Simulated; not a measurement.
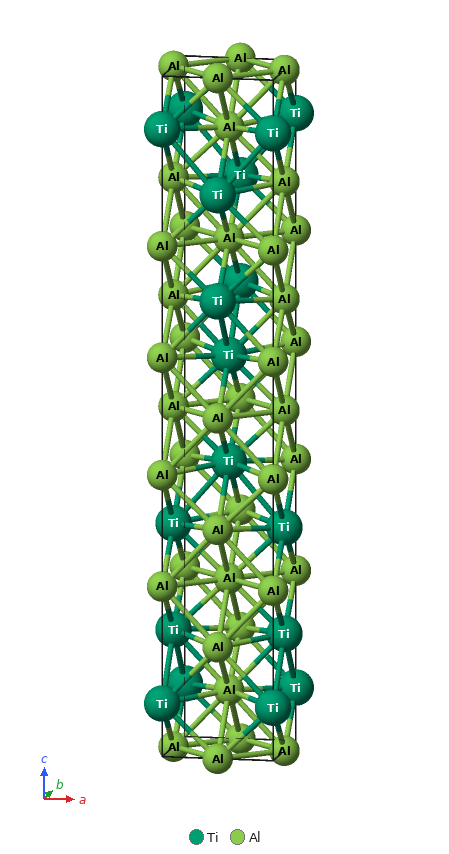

An orthographic ball-and-stick view of the structure, slightly off an axis. The lines enclose the conventional unit cell; boundary atoms appear with their images.

Bonding distances used: Al–Al up to 2.95 Å, Al–Ti up to 3.10 Å, Ti–Ti up to 3.13 Å (cut-off distances).

The composition is TiAl$_{2}$.

**What lies around Ti?**

Ten Al and two Ti.

**In how many dimensions do the bonds extend?**

The bonds build a three-dimensional framework.

Origin of the cell: a structure listed in the Materials Project. Earlier steps of the study, as a rule a relaxation of our own, may have changed the cell and positions, so they can lie some per cent off the listed ones. It was run through an electronic-structure code as a DFT input.

Run time: the r2SCAN single point behind this (12 atoms in its input) needed 47 s of wall time on 2 threads of virtual AMD Turin (Zen 5), with a peak memory of 1.7 GiB. The host was shared with other jobs. The program was a development build.
